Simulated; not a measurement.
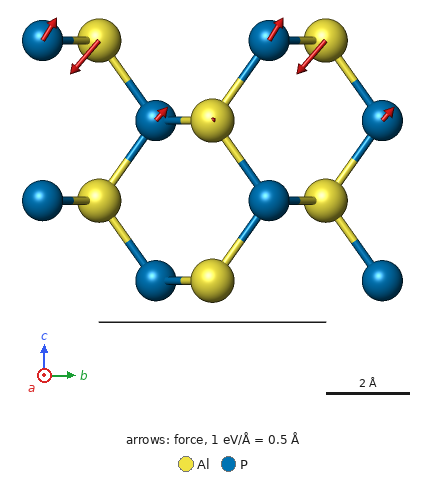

Starting geometry of a slab of composition AlP (cut from the F-43m phase) with the computed forces as red arrows. The picture is a ball-and-stick view of the cell of the calculation, outlined in the plane, without the vacuum, seen along the a axis.

Case: clean slab, lower half held. The slab is the (1 1 0) face of AlP. 4 atoms are held fixed.

Level of theory: DFT r2SCAN, scalar-relativistic, plane waves, PAW. Set-up: plane-wave cutoff 500 eV; k-point mesh 7 × 5 × 1; occupations gaussian; smearing width 0.05 eV; no spin polarisation; dipole correction; atoms relaxed in a fixed cell; force threshold 0.03 eV/Å; at most 70 steps.

### Is this structure relaxed? If not, where do the atoms go?

It isn't relaxed: the largest force vector, on an Al atom, is 2.18 eV/Å. The final displacements follow the starting forces only in part (cosine between the two patterns 0.81). The atom that moves furthest is an Al atom (0.57 Å at 42° to the normal (−c side)). Largest moves by element: Al 0.57 Å, P 0.20 Å. The cell doesn't change. Among the contacts that change: Al–P 2.372 → 2.437 Å, Al–P 2.372 → 2.311 Å, Al–P 2.372 → 2.389 Å, Al–P 2.372 → 2.360 Å. Among the angles between lasting bonds that change: Al–P–Al 109.5° → 92.5°, Al–P–Al 109.5° → 95.0°, P–Al–P 109.5° → 122.1°. Over 4 geometry steps the energy falls by 0.659 eV per cell of the calculation. The largest force component left free by the constraints goes from 1.7 to 0.0076 eV/Å. The run took 2.2 min on 2 threads of Intel(R) Xeon(R) Processor @ 2.70GHz (shared host), peak memory 1.4 GiB.
